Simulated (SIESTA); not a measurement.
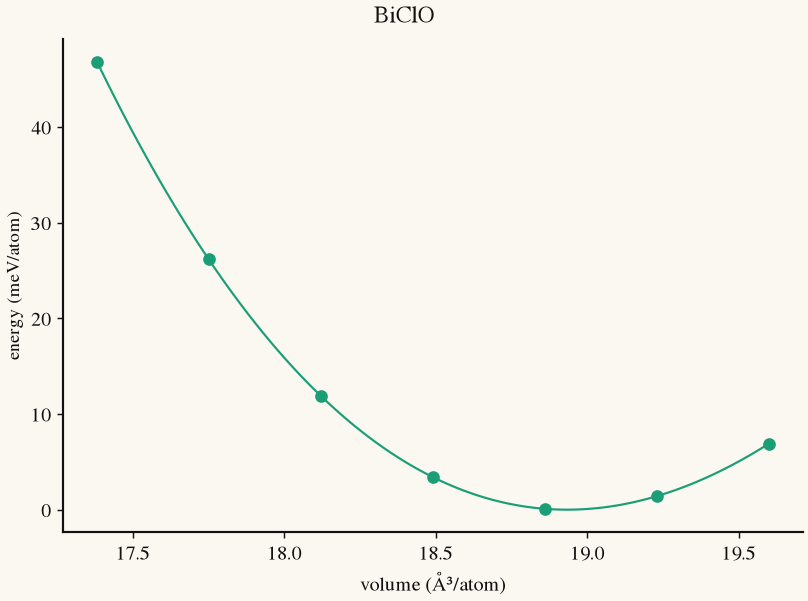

The plot gives the computed energy against volume for BiClO, space group P4/nmm (No. 129).

Starting cell:
```yaml
crystal:
  lattice:
    - [3.88551, 0.00000, 0.00000]
    - [0.00000, 3.88551, 0.00000]
    - [0.00000, 0.00000, 7.34890]
  atoms:
    - { symbol: Bi, position: [0.00000, 0.50000, 0.67096] }
    - { symbol: Bi, position: [0.50000, 0.00000, 0.32904] }
    - { symbol: Cl, position: [0.50000, 0.00000, 0.85280] }
    - { symbol: Cl, position: [0.00000, 0.50000, 0.14720] }
    - { symbol: O, position: [0.50000, 0.50000, 0.50000] }
    - { symbol: O, position: [0.00000, 0.00000, 0.50000] }
```

Computed with SIESTA 5.4.2: DFT in numerical atomic orbitals with pseudopotentials, no spin polarisation; energies at scaled volumes of the given cell, shape and fractions fixed, counted from the fit's minimum, third-order Birch-Murnaghan fit. Level: PBEsol.

k mesh 5×5×3; occupations Fermi–Dirac; smearing width 0.05 eV; potentials PseudoDojo 0.4 standard, converted to PSML, two zetas on semicore shells; program settings basis DZP, mesh cutoff 800 Ry.

This calculation gives: equilibrium volume 18.93 Å³/atom and bulk modulus 101 GPa.

Now the level changes from PBEsol to LDA. What happens?

The equilibrium volume falls from 18.93 to 18.41 Å³/atom (−2.7 %) and the bulk modulus rises from 101 to 109 GPa (+7.9 %).

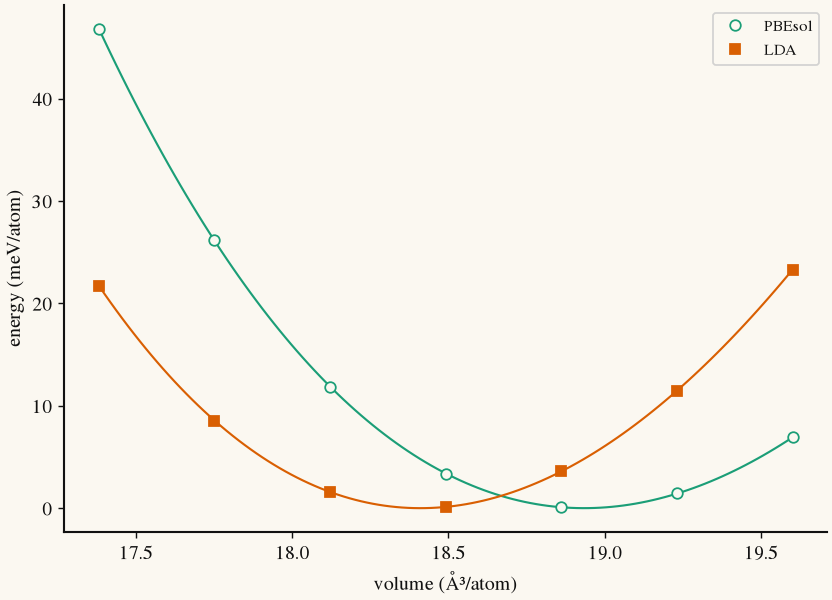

The two results together.

For both, limits of the calculation: mulliken charges of long orbitals; spin-orbit coupling left out, heavy elements; shape and atomic fractions are frozen while scaling, which makes layered, chain and framework solids too stiff.

V0 and the bulk modulus come from third-order Birch–Murnaghan fits.

Wall time of the runs with 6 atoms in the input: PBEsol single point (7 runs), 84 to 96 s each; LDA single point (7 runs), 1.8 to 2.8 min each; PBEsol equation of state, 11 min; LDA equation of state, 14 min. They ran on one thread of AMD EPYC 7R43 (Zen 3) or Arm Neoverse V2. The times give a sense of scale, and aren't a controlled comparison. The hosts were shared with other jobs, which can slow a run.
